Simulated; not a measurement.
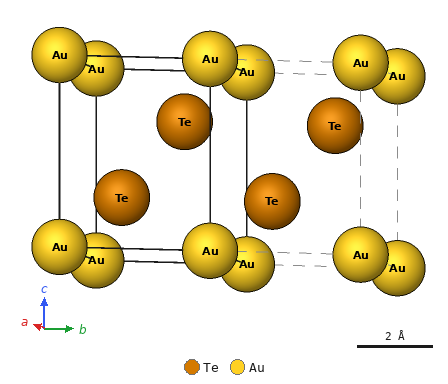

The crystal in a spheres-only representation, seen from a general direction. One unit cell is drawn solid; the view covers 1×2×1 cells.

Te2Au, a = 4.22 Å, b = 4.23 Å, c = 5.19 Å, α = 90.00°, β = 89.89°, γ = 120.06°.

Calculation details: DFT PBE, spin-orbit coupling, plane waves, PAW; a kinetic-energy cutoff of 420 eV, k-points about 0.17 Å⁻¹ apart, Gaussian smearing of 0.05 eV, no moments seeded, so the run stays non-magnetic, spinor wavefunctions.

What is the electronic character?

Answer. A metal: bands cross the Fermi level.

State the hydrostatic pressure.

Answer. The computed pressure is -0.1 GPa, close to zero.

The initial geometry was a structure as deposited in the Crystallography Open Database. Earlier steps of the study, as a rule a relaxation of our own, may have changed the cell and positions, so they can lie some per cent off the listed ones. The program was used for an electronic-structure calculation on it.

The run behind this (3 atoms in its input, 3 SCF iterations) took 7.8 min on 4 threads of Arm Neoverse V1, with a peak memory of 4.5 GiB. The host was shared, so the time is rough. The program was a development build.
